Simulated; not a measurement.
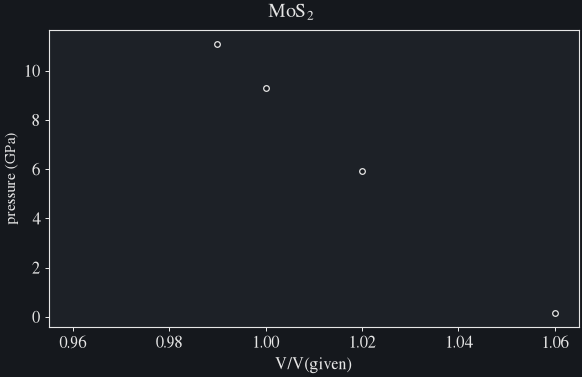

Plotted: pressure against V/V(given) for MoS₂, space group R3m (No. 160).

Cell as given: a = 6.390 Å, b = 6.390 Å, c = 6.390 Å, α = 28.66°, β = 28.66°, γ = 28.66°; 3 atoms.

Computed with an electronic-structure code: periodic Kohn-Sham DFT of a crystal at fixed atoms, scaled to the stated factor times the given cell; pressure positive in compression. Level: PBE.

- method: all-electron PAW
- relativity: scalar
- k mesh: 13×13×13
- occupations: Fermi–Dirac
- smearing width: 0.05 eV
- nucleus: Gaussian

V(given) is 17.68 Å³/atom.

The point at V/V(given) 0.96 is left out of the plot. What does the calculation give there?

```
V/V(given)  pressure (GPa)
      0.96            17.1
```

Caveats: field gradient without spin-orbit coupling on heavy atoms; the volumes run don't bracket the minimum of the energy, so any equilibrium value is extrapolated; the atomic fractions, and in a volume scan the shape, are frozen while scaling, which makes layered, chain and framework solids too stiff.

Cost: 5 timed runs behind this (inputs of 3 atoms) needed 47 to 65 s of wall time each (median 52 s), on one thread of Intel Xeon 6975P-C (Granite Rapids) or Intel Xeon Platinum 8488C (Sapphire Rapids). The hosts were shared, and the program was a development build.
